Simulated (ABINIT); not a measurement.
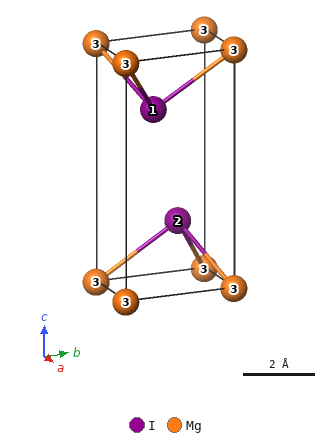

Figure 1. The input geometry (ball-and-stick view of the cell of the calculation, seen slightly off an axis; atoms are numbered from 1 in the order of the input). Near neighbours in the crystal (not all of them lie inside the picture): I has 3 Mg at 2.87 to 2.95 Å; Mg has 6 I at 2.87 to 2.95 Å.

## MgI2: berry calculation

System: MgI2 (P1, 3 atoms in the cell).
Method: Kohn-Sham DFT of a periodic cell, PBE, PseudoDojo NC SR PBE v0.5 standard, no spin polarisation (ABINIT 10.8.3).

The structure derives from an entry of the Crystallography Open Database.

Output
```
.Version 10.8.3 of ABINIT
 Symmetries : space group P1 (#  1); Bravais aP (primitive triclinic)
================================================================================
 Values of the parameters that define the memory need of the present run
     intxc =       0    ionmov =       0      iscf =       7    lmnmax =       8
     lnmax =       8     mgfft =      90  mpssoang =       4    mqgrid =    4068
     natom =       3  nloc_mem =       1    nspden =       1   nspinor =       1
    nsppol =       1      nsym =       1    n1xccc =    2501    ntypat =       2
    occopt =       1   xclevel =       2
       mpw =       11072          nfft =      225000          nkpt =         108
================================================================================
================================================================================

--------------------------------------------------------------------------------
------------- Echo of variables that govern the present computation ------------
--------------------------------------------------------------------------------
 -outvars: echo values of preprocessed input variables --------
            acell      1.8897261259E+00  1.8897261259E+00  1.8897261259E+00 Bohr
              amu      1.26904470E+02  2.43050000E+01
         berryopt          -1
          chkprim           0
      chksymtnons           0
           diemac      6.00000000E+00
             ecut      4.83000000E+01 Hartree
                       outvar_i_n : Printing only first  50 k-points.
              ixc          11
                       outvar_i_n : Printing only first  50 k-points.
           kptopt           3
         kptrlatt        6    0    0      0    6    0      0    0    3
          kptrlen      3.90039472E+01
            natom           3
            nband          12
            ngfft          50      50      90
             nkpt         108
            nline           3
            nstep          80
             nsym           1
           ntypat           2
           prtden           0
        prtebands           0
           prteig           0
            prtwf           0
            rprim      4.1400000000E+00  0.0000000000E+00  0.0000000000E+00
                      -2.0700000000E+00  3.5853451717E+00  0.0000000000E+00
                       0.0000000000E+00  0.0000000000E+00  6.8800000000E+00
          spgroup           1
           tolsym      1.00000000E-06
           tolvrs      1.00000000E-13
            typat      1  1  2
                       outvars : Printing only first  50 k-points.
           xangst      2.0914762500E+00  1.2145034088E+00  5.1979019200E+00
                      -4.4856900000E-03  2.3627173707E+00  1.6707254400E+00
                       1.3560570000E-02 -2.1544339137E-02 -3.3134080000E-02
            xcart      3.9523173113E+00  2.2950788216E+00  9.8226110581E+00
                      -8.4767255857E-03  4.4648887436E+00  3.1572135132E+00
                       2.5625763411E-02 -4.0712900532E-02 -6.2614336634E-02
             xred      6.7455800000E-01  3.3874100000E-01  7.5550900000E-01
                       3.2841300000E-01  6.5899300000E-01  2.4283800000E-01
                       2.7100000000E-04 -6.0090000000E-03 -4.8160000000E-03
            znucl       53.00000   12.00000

================================================================================

 chkinp: Checking input parameters for consistency.

================================================================================
== DATASET  1 ==================================================================

--- !DatasetInfo
iteration_state: {dtset: 1, }
dimensions: {natom: 3, nkpt: 108, mband: 12, nsppol: 1, nspinor: 1, nspden: 1, mpw: 11072, }
cutoff_energies: {ecut:  48.3, pawecutdg:  -1.0, }
electrons: {nelect:   2.40000000E+01, charge:   0.00000000E+00, occopt:   1.00000000E+00, tsmear:   1.00000000E-02, }
meta: {optdriver: 0, ionmov: 0, optcell: 0, iscf: 7, paral_kgb: 0, }
...

 Exchange-correlation functional for the present dataset will be:
  GGA: Perdew-Burke-Ernzerhof functional - ixc=11
  J.P.Perdew, K.Burke, M.Ernzerhof, PRL 77, 3865 (1996)

 Real(R)+Recip(G) space primitive vectors, cartesian coordinates (Bohr,Bohr^-1):
 R(1)=  7.8234662  0.0000000  0.0000000  G(1)=  0.1278206  0.0737972  0.0000000
 R(2)= -3.9117331  6.7753204  0.0000000  G(2)=  0.0000000  0.1475945  0.0000000
 R(3)=  0.0000000  0.0000000 13.0013157  G(3)=  0.0000000  0.0000000  0.0769153
 Unit cell volume ucvol=  6.8915412E+02 bohr^3
 Angles (23,13,12)=  9.00000000E+01  9.00000000E+01  1.20000000E+02 degrees

 getcut: wavevector=  0.0000  0.0000  0.0000  ngfft=  50  50  90
         ecut(hartree)=     48.300   => boxcut(ratio)=   2.04337

--- Pseudopotential description ------------------------------------------------
- pspini: atom type   1  psp file is ./I.upf
  53.00000   7.00000  220131                  znucl, zion, pspdat
12 -101130 3 -1 1188                          pspcod,pspxc,lmax,lloc,mmax
     nproj     2     2     2     2

- pspini: atom type   2  psp file is ./Mg.upf
  12.00000  10.00000  171031                  znucl, zion, pspdat
12 -101130 1 -1 1510                          pspcod,pspxc,lmax,lloc,mmax
     nproj     2     2     0     0

   1.12726276E+03                                ecore*ucvol(ha*bohr**3)
--------------------------------------------------------------------------------

  initberry: for direction 1, nkstr =   6, nstr =     18
  initberry: for direction 2, nkstr =   6, nstr =     18
  initberry: for direction 3, nkstr =   3, nstr =     36

================================================================================

--- !BeginCycle
iteration_state: {dtset: 1, }
solver: {iscf: 7, nstep: 80, nline: 3, wfoptalg: 0, }
tolerances: {tolvrs: 1.00E-13, }
...

     iter   Etot(hartree)      deltaE(h)  residm     vres2
 ETOT  1  -83.366284580341    -8.337E+01 1.886E+00 5.253E+02
 ETOT  2  -85.318932857296    -1.953E+00 5.256E-02 3.945E+02
 ETOT  3  -85.379455922835    -6.052E-02 7.119E-04 5.580E+01
 ETOT  4  -85.387207253181    -7.751E-03 1.070E-04 7.601E+00
 ETOT  5  -85.388200173694    -9.929E-04 1.752E-05 4.156E-01
 ETOT  6  -85.388257967879    -5.779E-05 1.871E-06 1.173E-02
 ETOT  7  -85.388258593898    -6.260E-07 7.095E-08 7.814E-03
 ETOT  8  -85.388258814519    -2.206E-07 1.688E-08 1.752E-03
 ETOT  9  -85.388258941747    -1.272E-07 3.763E-09 7.233E-05
 ETOT 10  -85.388258948438    -6.691E-09 5.007E-10 1.407E-05
 ETOT 11  -85.388258949312    -8.735E-10 6.708E-11 1.037E-06
 ETOT 12  -85.388258949346    -3.455E-11 1.260E-11 1.900E-06
 ETOT 13  -85.388258949405    -5.905E-11 1.901E-12 2.730E-07
 ETOT 14  -85.388258949408    -3.382E-12 3.105E-13 2.053E-07
 ETOT 15  -85.388258949410    -1.236E-12 3.035E-14 9.058E-08
 ETOT 16  -85.388258949412    -2.714E-12 1.487E-14 2.081E-08
 ETOT 17  -85.388258949411     1.080E-12 3.274E-15 5.076E-09
 ETOT 18  -85.388258949413    -1.592E-12 1.466E-15 2.591E-10
 ETOT 19  -85.388258949414    -7.958E-13 1.577E-16 3.000E-12
 ETOT 20  -85.388258949412     2.132E-12 1.534E-17 3.368E-12
 ETOT 21  -85.388258949412     9.948E-14 1.912E-18 1.083E-14

 At SCF step   21       vres2   =  1.08E-14 < tolvrs=  1.00E-13 =>converged.

 Computing the polarization (Berry phase) for reciprocal vector:
  0.16667  0.00000  0.00000 (in reduced coordinates)
  0.02130  0.01230  0.00000 (in cartesian coordinates - atomic units)
 Number of strings:    18
 Number of k points in string:    6

 Summary of the results
 Electronic Berry phase    -2.656002301E-02
            Ionic phase    -9.764930000E-01
            Total phase    -1.003053023E+00
    Remapping in [-1,1]     9.969469770E-01

           Polarization     9.801342077E-03 (a.u. of charge)/bohr^2
           Polarization     5.607814964E-01 C/m^2

 Computing the polarization (Berry phase) for reciprocal vector:
  0.00000  0.16667  0.00000 (in reduced coordinates)
  0.00000  0.02460  0.00000 (in cartesian coordinates - atomic units)
 Number of strings:    18
 Number of k points in string:    6

 Summary of the results
 Electronic Berry phase     6.367913030E-02
            Ionic phase     9.240480000E-01
            Total phase     9.877271303E-01
    Remapping in [-1,1]     9.877271303E-01

           Polarization     9.710698468E-03 (a.u. of charge)/bohr^2
           Polarization     5.555953435E-01 C/m^2

 Computing the polarization (Berry phase) for reciprocal vector:
  0.00000  0.00000  0.33333 (in reduced coordinates)
  0.00000  0.00000  0.02564 (in cartesian coordinates - atomic units)
 Number of strings:    36
 Number of k points in string:    3

 Summary of the results
 Electronic Berry phase     5.332914182E-02
            Ionic phase     9.402690000E-01
            Total phase     9.935981418E-01
    Remapping in [-1,1]     9.935981418E-01

           Polarization     1.874483932E-02 (a.u. of charge)/bohr^2
           Polarization     1.072481601E+00 C/m^2

 Polarization in cartesian coordinates (a.u.):
 (the sum of the electronic and ionic Berry phase has been folded into [-1, 1])
     Electronic berry phase:       -0.662968110E-03   0.626052291E-03   0.100608702E-02
     Ionic:                        -0.163304387E-01   0.908464618E-02   0.177387523E-01
     Total:                         0.571114060E-02   0.971069847E-02   0.187448393E-01

 Polarization in cartesian coordinates (C/m^2):
 (the sum of the electronic and ionic Berry phase has been folded into [-1, 1])
     Electronic berry phase:       -0.379315655E-01   0.358194355E-01   0.575630338E-01
     Ionic:                        -0.934342236E+00   0.519775908E+00   0.101491857E+01
     Total:                         0.326761575E+00   0.555595344E+00   0.107248160E+01

 Cartesian components of stress tensor (hartree/bohr^3)
  sigma(1 1)= -4.38967716E-05  sigma(3 2)= -7.32763391E-06
  sigma(2 2)= -4.60191273E-05  sigma(3 1)= -3.62286643E-06
  sigma(3 3)= -4.39164556E-05  sigma(2 1)=  2.91368943E-07

--- !ResultsGS
iteration_state: {dtset: 1, }
comment   : Summary of ground state results
lattice_vectors:
- [  7.8234662,   0.0000000,   0.0000000, ]
- [ -3.9117331,   6.7753204,   0.0000000, ]
- [  0.0000000,   0.0000000,  13.0013157, ]
lattice_lengths: [   7.82347,    7.82347,   13.00132, ]
lattice_angles: [ 90.000,  90.000, 120.000, ] # degrees, (23, 13, 12)
lattice_volume:   6.8915412E+02
convergence: {deltae:  9.948E-14, res2:  1.083E-14, residm:  1.912E-18, diffor: null, }
etotal    :  -8.53882589E+01
entropy   :   0.00000000E+00
fermie    :   5.52474861E-02
cartesian_stress_tensor: # hartree/bohr^3
- [ -4.38967716E-05,   2.91368943E-07,  -3.62286643E-06, ]
- [  2.91368943E-07,  -4.60191273E-05,  -7.32763391E-06, ]
- [ -3.62286643E-06,  -7.32763391E-06,  -4.39164556E-05, ]
pressure_GPa:   1.3125E+00
xred      :
- [  6.7456E-01,   3.3874E-01,   7.5551E-01,  I]
- [  3.2841E-01,   6.5899E-01,   2.4284E-01,  I]
- [  2.7100E-04,  -6.0090E-03,  -4.8160E-03, Mg]
cartesian_forces: # hartree/bohr
- [ -3.64700218E-04,  -1.47769656E-03,  -1.61562508E-03, ]
- [  5.88975680E-04,   4.15483523E-04,  -1.49189807E-03, ]
- [ -2.24275462E-04,   1.06221304E-03,   3.10752315E-03, ]
force_length_stats: {min:   1.65688827E-03, max:   3.29170110E-03, mean:   2.38941250E-03, }
...

 Integrated electronic density in atomic spheres:
 ------------------------------------------------
 Atom  Sphere_radius  Integrated_density
    1        2.00000          2.88163575
    2        2.00000          2.88212730
    3        2.00000          8.23710898
================================================================================

 ----iterations are completed or convergence reached----

 Mean square residual over all n,k,spin=   46.495E-20; max=  19.120E-19
 reduced coordinates (array xred) for    3 atoms
       0.674558000000      0.338741000000      0.755509000000
       0.328413000000      0.658993000000      0.242838000000
       0.000271000000     -0.006009000000     -0.004816000000
 rms dE/dt=  1.7067E-02; max dE/dt=  2.0871E-02; dE/dt below (all hartree)
    1       0.002961166436      0.008384109462      0.020871283312
    2      -0.004499884684     -0.000712266684      0.019262669287
    3       0.001862558109     -0.008275287773     -0.040535858151

 cartesian coordinates (angstrom) at end:
    1      2.09147625000000     1.21450340880683     5.19790192000000
    2     -0.00448569000000     2.36271737073410     1.67072544000000
    3      0.01356057000000    -0.02154433913675    -0.03313408000000

 cartesian forces (hartree/bohr) at end:
    1     -0.00036470021815    -0.00147769655887    -0.00161562508282
    2      0.00058897568024     0.00041548352270    -0.00149189806502
    3     -0.00022427546210     0.00106221303617     0.00310752314784
 frms,max,avg= 1.4340081E-03 3.1075231E-03  -1.380E-05  2.172E-05  1.030E-05 h/b

 cartesian forces (eV/Angstrom) at end:
    1     -0.01875363923890    -0.07598621221121    -0.08307878208149
    2      0.03028634719185     0.02136502175382    -0.07671648301946
    3     -0.01153270795296     0.05462119045738     0.15979526510096
 frms,max,avg= 7.3739660E-02 1.5979527E-01  -7.095E-04  1.117E-03  5.299E-04 e/A
 length scales=  1.889726125908  1.889726125908  1.889726125908 bohr
              =  1.000000000000  1.000000000000  1.000000000000 angstroms
 Fermi (or HOMO) energy (hartree) =   0.05525   Average Vxc (hartree)=  -0.30595
 Eigenvalues (hartree) for nkpt= 108  k points:
 kpt#   1, nband= 12, wtk=  0.00926, kpt=  0.0000  0.0000  0.0000 (reduced coord)
  -2.71111   -1.48923   -1.48912   -1.48904   -0.38912   -0.36271   -0.07589    0.03899
   0.03919    0.05276    0.05476    0.05525
 prteigrs : prtvol=0 or 1, do not print more k-points.

--- !EnergyTerms
iteration_state     : {dtset: 1, }
comment             : Components of total free energy in Hartree
kinetic             :  4.02682115435260E+01
hartree             :  3.13603165521164E+01
xc                  : -1.59239041138913E+01
Ewald energy        : -4.06138106591000E+01
psp_core            :  1.63571940445517E+00
local_psp           : -8.79501328308222E+01
non_local_psp       : -1.41646588456957E+01
total_energy        : -8.53882589494115E+01
total_energy_eV     : -2.32353289514428E+03
band_energy         : -1.58682563452701E+01
...

 Cartesian components of stress tensor (hartree/bohr^3)
  sigma(1 1)= -4.38967716E-05  sigma(3 2)= -7.32763391E-06
  sigma(2 2)= -4.60191273E-05  sigma(3 1)= -3.62286643E-06
  sigma(3 3)= -4.39164556E-05  sigma(2 1)=  2.91368943E-07

-Cartesian components of stress tensor (GPa)         [Pressure=  1.3125E+00 GPa]
- sigma(1 1)= -1.29148761E+00  sigma(3 2)= -2.15586433E-01
- sigma(2 2)= -1.35392947E+00  sigma(3 1)= -1.06588410E-01
- sigma(3 3)= -1.29206673E+00  sigma(2 1)=  8.57237027E-03

== END DATASET(S) ==============================================================
================================================================================

 -outvars: echo values of variables after computation  --------
            acell      1.8897261259E+00  1.8897261259E+00  1.8897261259E+00 Bohr
           etotal     -8.5388258949E+01
            fcart     -3.6470021815E-04 -1.4776965589E-03 -1.6156250828E-03
                       5.8897568024E-04  4.1548352270E-04 -1.4918980650E-03
                      -2.2427546210E-04  1.0622130362E-03  3.1075231478E-03
            rprim      4.1400000000E+00  0.0000000000E+00  0.0000000000E+00
                      -2.0700000000E+00  3.5853451717E+00  0.0000000000E+00
                       0.0000000000E+00  0.0000000000E+00  6.8800000000E+00
           strten     -4.3896771611E-05 -4.6019127327E-05 -4.3916455592E-05
                      -7.3276339140E-06 -3.6228664259E-06  2.9136894314E-07
           xangst      2.0914762500E+00  1.2145034088E+00  5.1979019200E+00
                      -4.4856900000E-03  2.3627173707E+00  1.6707254400E+00
                       1.3560570000E-02 -2.1544339137E-02 -3.3134080000E-02
             xred      6.7455800000E-01  3.3874100000E-01  7.5550900000E-01
                       3.2841300000E-01  6.5899300000E-01  2.4283800000E-01
                       2.7100000000E-04 -6.0090000000E-03 -4.8160000000E-03
 Calculation completed.
```

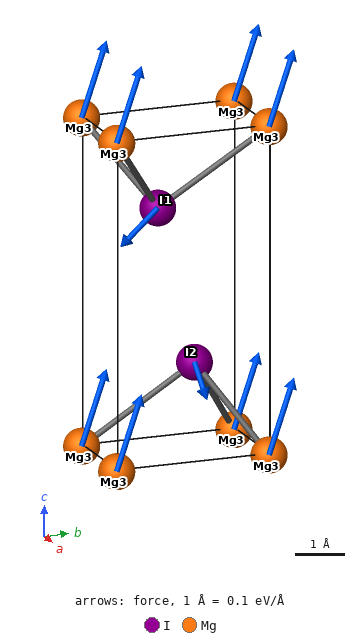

Figure 2. Forces on the atoms as blue arrows (ball-and-stick view of the cell of the calculation, seen slightly off an axis; atoms are numbered from 1 in the order of the input). The largest act on Mg3 (0.17 eV/Å); I1 (0.11 eV/Å); I2 (0.09 eV/Å). The geometry is not a stationary point of this energy.

The run was set up as follows.

Input file
```
pp_dirpath "./"
pseudos "I.upf, Mg.upf"

acell 3*1.0 Angstrom
rprim
     4.1400000000     0.0000000000     0.0000000000
    -2.0700000000     3.5853451717     0.0000000000
     0.0000000000     0.0000000000     6.8800000000
ntypat 2
znucl 53 12
natom 3
typat 1 1 2
chkprim 0
chksymtnons 0
tolsym 1.0e-6
xred
   0.6745580000   0.3387410000   0.7555090000
   0.3284130000   0.6589930000   0.2428380000
   0.0002710000  -0.0060090000  -0.0048160000

ecut 48.3

kptopt 3
ngkpt 6 6 3
nshiftk 1
shiftk 0.0 0.0 0.0
istwfk *1

ixc 11

nband 12
occopt 1

nstep 80
diemac 6.0
nline 3
tolvrs 1.0e-13

iomode 3
prteig 0
prtebands 0
prtwf 0
prtden 0

berryopt -1
rfdir 1 1 1
```

Run as:
```bash
abinit run.abi > log 2>&1
```

Key numbers

| quantity | value |
| --- | --- |
| outcome | converged |
| space group (tolerance 0.01 Å) | P1 (1) |
| electrons treated | 24 |
| free energy | −2323.5329 eV |
| Fermi energy of the self-consistent step | 1.503 eV |
| pressure | 1.31 GPa |
| largest force (length of the vector) | 0.169 eV/Å |
| hardware | 1 thread of Arm Neoverse V1, 24 GiB of memory available, shared host |
| wall time | 15 min |
| peak memory | 0.39 GiB |

Remarks

Settings noted for this run: ecut_ha set to 48.3 (from 42); nline set to 3.
